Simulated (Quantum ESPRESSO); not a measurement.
**A series of single points on AgB2**

System: AgB2 (P6/mmm, 3 atoms in the cell).
Method: Kohn-Sham DFT of a periodic cell, PBE, SSSP 1.3 efficiency PBE, no spin polarisation (Quantum ESPRESSO 7.5).

The 7 runs differ only in the geometry, by an even scaling of the cell at fixed fractional positions. The structure derives from an entry of the Crystallography Open Database.

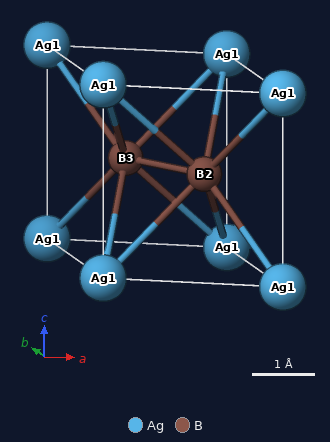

Figure 1. The structure of run 4 (ball-and-stick view of the cell of the calculation, seen slightly off an axis; atoms are numbered from 1 in the order of the input).

### Input file of run 4
```
&CONTROL
  calculation = 'scf'
  prefix = 'pwscf'
  outdir = './tmp'
  pseudo_dir = './pseudo'
  tprnfor = .true.
  tstress = .true.
  disk_io = 'low'
/
&SYSTEM
  ibrav = 0
  nat = 3
  ntyp = 2
  ecutwfc = 60
  ecutrho = 440
  nbnd = 19
  occupations = 'smearing'
  smearing = 'fd'
  degauss = 0.00367493
/
&ELECTRONS
  conv_thr = 6d-10
  electron_maxstep = 120
  mixing_beta = 0.5
/
ATOMIC_SPECIES
Ag   107.8682 Ag_ONCV_PBE-1.0.oncvpsp.upf
B     10.8100 b_pbe_v1.4.uspp.F.UPF
CELL_PARAMETERS angstrom
   3.0000000000    0.0000000000    0.0000000000
  -1.5000000000    2.5980762114    0.0000000000
   0.0000000000    0.0000000000    3.2400000000
ATOMIC_POSITIONS crystal
Ag     0.0000000000    0.0000000000    0.0000000000
B      0.6666666667    0.3333333333    0.5000000000
B      0.3333333333    0.6666666667    0.5000000000
K_POINTS automatic
10 10 8 0 0 0
```

### File pp_density.in of run 4
```
&INPUTPP
  prefix = 'pwscf'
  outdir = './tmp'
  filplot = 'density.dat'
  plot_num = 0
/
&PLOT
  nfile = 1
  filepp(1) = 'density.dat'
  iflag = 3
  output_format = 6
  fileout = 'density.cube'
/
```

### File pp_potential.in of run 4
```
&INPUTPP
  prefix = 'pwscf'
  outdir = './tmp'
  filplot = 'potential.dat'
  plot_num = 11
/
&PLOT
  nfile = 1
  filepp(1) = 'potential.dat'
  iflag = 3
  output_format = 6
  fileout = 'potential.cube'
/
```

Command:
```bash
OMP_NUM_THREADS=1 pw.x -in pw.in > pw.out
OMP_NUM_THREADS=1 pp.x -in pp_density.in > pp_density.out
OMP_NUM_THREADS=1 pp.x -in pp_potential.in > pp_potential.out
```

Run 5 has the same physical settings and fractional positions; its lattice vectors (Å) are:
```
   3.019868    0.000000    0.000000
  -1.509934    2.615283    0.000000
   0.000000    0.000000    3.261458
```

### Results, with one run withheld

| run | volume per atom (Å³) | free energy per atom, from the lowest run given (meV) | pressure (GPa) |
| --- | --- | --- | --- |
| 1 | 7.913 | 347.22 | 79.94 |
| 2 | 8.081 | 268.15 | 70.45 |
| 3 | 8.249 | 198.60 | 61.81 |
| 4 | 8.418 | 137.73 | 53.94 |
| 5 | 8.586 | ? | ? |
| 6 | 8.754 | 39.07 | 40.15 |
| 7 | 8.923 | 0.00 | 34.11 |

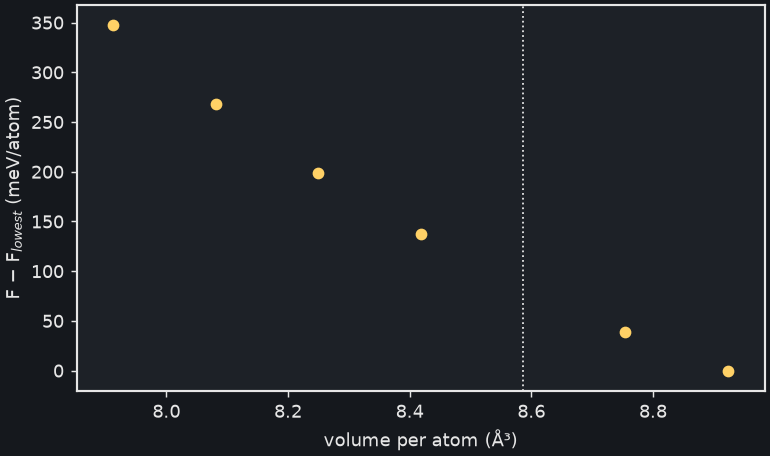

Figure 2. Free energy per atom of the runs given; the dotted line marks run 5.

What should run 5 give?

A cubic polynomial in V^(−2/3) (the Birch–Murnaghan form), fitted to the 6 runs given, misses them by at most 0.15 meV per atom. With x = V^(−2/3) − 0.24244 Å⁻², it reads F = 151.61 + 18077 x + 2.9185e+05 x² + 1.7289e+05 x³ (meV per atom). At run 5 it gives 84.77 meV per atom, and the run itself gives 84.78. The slope of the fit gives a pressure −dF/dV of 46.82 GPa there, and the run prints 46.74 GPa. The two needn't agree exactly: the fit is approximate, and the printed stress carries an error of its own. The fit has no minimum inside this range.

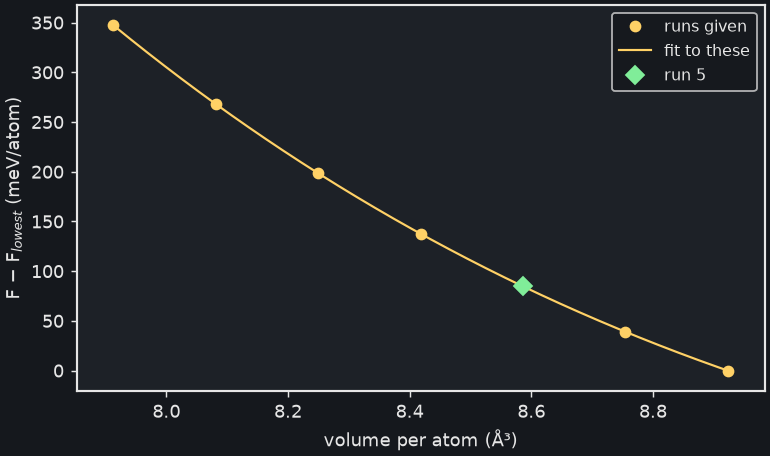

Figure 3. The fit and the withheld run.

### Some lines of the output (run 5)
```
[...]
     number of k points=    70  Fermi-Dirac smearing, width (Ry)=  0.0037
     total energy              =    -299.84557463 Ry
     total energy              =    -299.90331256 Ry
     total energy              =    -299.91589154 Ry
     total energy              =    -299.91633216 Ry
     total energy              =    -299.91634766 Ry
     total energy              =    -299.91634884 Ry
     total energy              =    -299.91634885 Ry
     total energy              =    -299.91634886 Ry
     the Fermi energy is    18.4750 ev
!    total energy              =    -299.91634886 Ry
     The total energy is F=E-TS. E is the sum of the following terms:
     Computing stress (Cartesian axis) and pressure
          total   stress  (Ry/bohr**3)                   (kbar)     P=      467.40
```

Cost: 7 timed runs behind this (PBE single point; inputs of 3 atoms) needed 23 to 27 s of wall time each (median 24 s), on one thread of Arm Neoverse V1. The hosts were shared, so the times are rough.
